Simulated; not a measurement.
Consider GaAs.

Input

```
crystal:
  lattice:
    - [0.0, 2.82685, 2.82685]
    - [2.82685, 0.0, 2.82685]
    - [2.82685, 2.82685, 0.0]
  atoms:
    - { symbol: Ga, position: [0.0, 0.0, 0.0] }
    - { symbol: As, position: [0.25, 0.25, 0.25] }
basis:
  ecutwfc: 420
kpoints:
  mp_grid: { grid: [12, 12, 12] }
hamiltonian:
  xc: pbesol
scf:
  occupations: { method: gaussian, width: 0.02 }
output:
  forces: true
  stress: true
  eigenvalues: true
  write_density: true
  write_potential: true
  elf: true
  volumetric_format: npy
relax:
  adjacent_minimum: "off"
  f_tol: 0.005
  max_steps: 80
  cell: { stress_tol: 0.05 }
```

Command:

```sh
dft run input.yaml --threads 1 --pin off --max-ram 4096MiB --backend cpu --events-out ev --progress --plain --runs-dir out
```

Below, planes, directions and counts refer to the conventional cell (a = 5.66 Å, b = 5.66 Å, c = 5.66 Å, α = 90.00°, β = 90.00°, γ = 90.00°).

The fields are those of the relaxed geometry.

Space group F-43m.

Level of theory: DFT PBEsol, scalar-relativistic, plane waves, PAW.

Question: What will maps of the valence pseudo-density and electron localisation function show?

Answer: Ga–As (2.45 Å): the density is about 0.49 e/Å³ at the midpoint; the ELF peaks at about 0.80 between the atoms: localised, covalent bonding.

Question: Metal or insulator at this level of theory?

Answer: It is gapped, with a Kohn–Sham gap of 0.42 eV on the k-point mesh, an upper bound to the gap of this method.

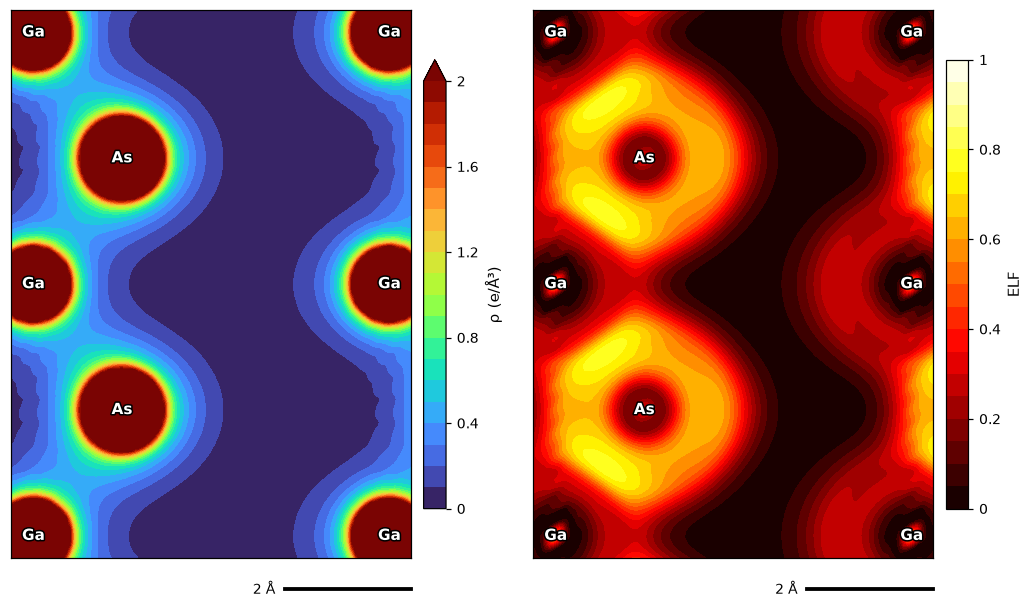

Computed valence pseudo-density and electron localisation function on the (110) plane of the conventional cell, in this order. 
